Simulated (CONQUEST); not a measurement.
# CsH: 7 runs along one coordinate

System: CsH (Fm-3m, 4 atoms in the cell).
Method: Kohn-Sham DFT of a periodic cell, PBEsol, PseudoDojo NC PBEsol, no spin polarisation (CONQUEST 1.3).

The 7 runs differ only in the geometry, by an even scaling of the cell at fixed fractional positions. The structure derives from an entry of the Crystallography Open Database.

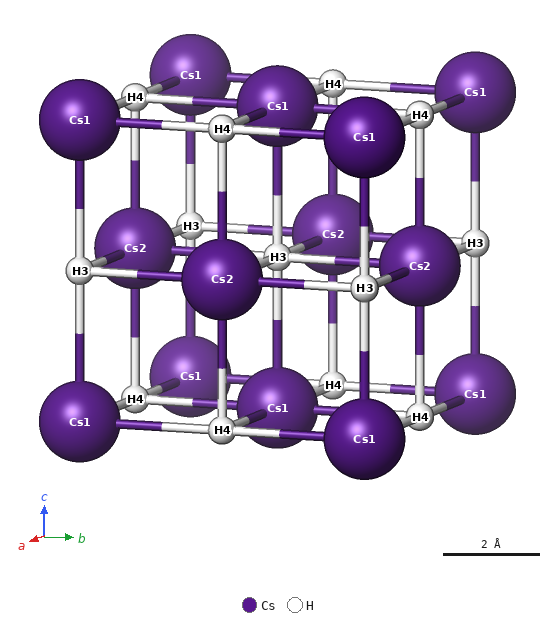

Figure 1. The structure of run 4 (ball-and-stick view of the cell 2 times as large as that of the calculation, set on its symmetry axes, seen slightly off an axis; atoms are numbered from 1 in the order of the input).

### Input of run 4
```
IO.Title CsH
IO.Coordinates coords.dat
IO.FractionalAtomicCoords T
IO.Iprint 2
IO.Iprint_init 1
General.NumberOfSpecies 2
General.PseudopotentialType hamann
AtomMove.TypeOfRun static
AtomMove.FullStress T
Grid.PointsAlongX 48
Grid.PointsAlongY 48
Grid.PointsAlongZ 60
DM.SolutionMethod diagon
Diag.MPMesh T
Diag.GammaCentred T
Diag.MPMeshX 6
Diag.MPMeshY 6
Diag.MPMeshZ 4
Diag.kT 0.00183747
minE.SCTolerance 1e-6
SC.MaxIters 100
IO.AtomChargeOutput T
%block ChemicalSpeciesLabel
1 132.910 Cs
2 1.010 H
%endblock
```

Command:
```bash
OMP_NUM_THREADS=1 Conquest
```

Lattice vectors (Å) and fractional positions of run 4:
```
   4.508513    0.000000    0.000000
   0.000000    4.508513    0.000000
   0.000000    0.000000    6.376000
Cs  0.000000  0.000000  0.000000
Cs  0.500000  0.500000  0.500000
H   0.000000  0.000000  0.500000
H   0.500000  0.500000  0.000000
```

Run 5 has the same physical settings and fractional positions; its lattice vectors (Å) are:
```
   4.538371    0.000000    0.000000
   0.000000    4.538371    0.000000
   0.000000    0.000000    6.418226
```

### Results, with one run withheld

| run | volume per atom (Å³) | free energy per atom, from the lowest run given (meV) | pressure (GPa) | gap on the mesh (eV) |
| --- | --- | --- | --- | --- |
| 1 | 30.457 | 1.20 | 0.34 | 1.99 |
| 2 | 31.105 | 0.17 | 0.14 | 2.03 |
| 3 | 31.753 | 0.00 | −0.04 | 2.06 |
| 4 | 32.401 | 0.50 | −0.23 | 2.08 |
| 5 | 33.049 | ? | ? | ? |
| 6 | 33.697 | 3.73 | −0.56 | 2.13 |
| 7 | 34.345 | 6.21 | −0.67 | 2.15 |

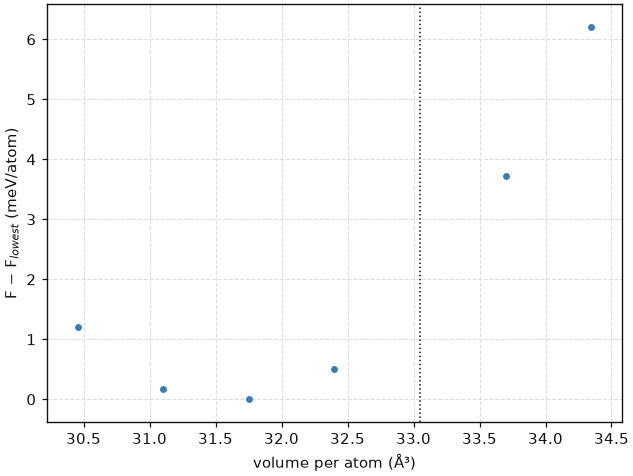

Figure 2. Free energy per atom of the runs given; the dotted line marks run 5.

Estimate the energy of run 5 from the others.

A cubic polynomial in V^(−2/3) (the Birch–Murnaghan form), fitted to the 6 runs given, misses them by at most 0.03 meV per atom. With x = V^(−2/3) − 0.09871 Å⁻², it reads F = 0.3318 − 567.7 x + 2.1198e+05 x² − 1.0884e+06 x³ (meV per atom). At run 5 it gives 1.80 meV per atom, and the run itself gives 1.78. The slope of the fit gives a pressure −dF/dV of −0.39 GPa there, and the run prints −0.40 GPa. The fit has its minimum at 31.593 Å³ per atom, where V d²F/dV² gives 9.37 GPa: the bulk modulus at this level, since symmetry fixes the shape and the positions. The gap on the mesh goes, without turning, from 1.99 eV in run 1 to 2.15 eV in run 7; run 5 has 2.11 eV. These are gaps of this functional on this mesh, which can miss the band edges; they aren't the measured gap.

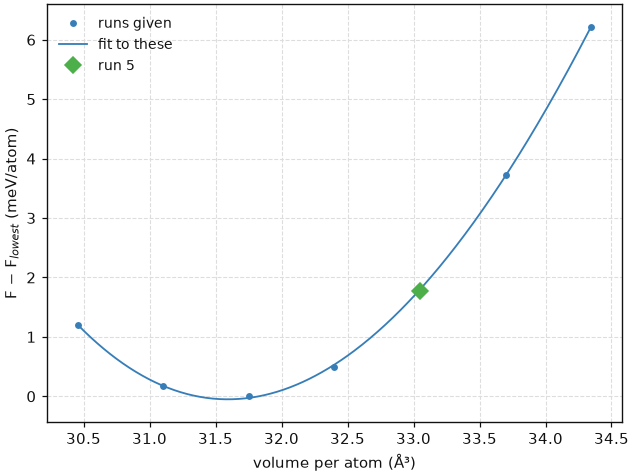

Figure 3. The fit and the withheld run.

### Some lines of the output (run 5)
```
[...]
      Using Fermi-Dirac smearing
          DFT Total Energy                 :       -47.850586593162376 Ha
          DFT Total Energy                 :       -47.901625754947851 Ha
          DFT Total Energy                 :       -47.902333015254868 Ha
          DFT Total Energy                 :       -47.902355524013672 Ha
          DFT Total Energy                 :       -47.902357855929104 Ha
          DFT Total Energy                 :       -47.902358148576887 Ha
          DFT Total Energy                 :       -47.902358162121857 Ha
          DFT Total Energy                 :       -47.902358164036833 Ha
      |* DFT total energy        =       -47.902358164036833 Ha
    force: Average pressure:     -0.39660766 GPa
```

Notes: With a small basis of atomic orbitals these values can differ much from converged plane-wave results.

Timing: 7 timed runs behind this (PBEsol equation of state) needed 2.2 to 3.2 min of wall time each (median 2.4 min), on one thread of Intel Xeon Platinum 8259CL (Skylake/Cascade Lake). The hosts were shared with other jobs.
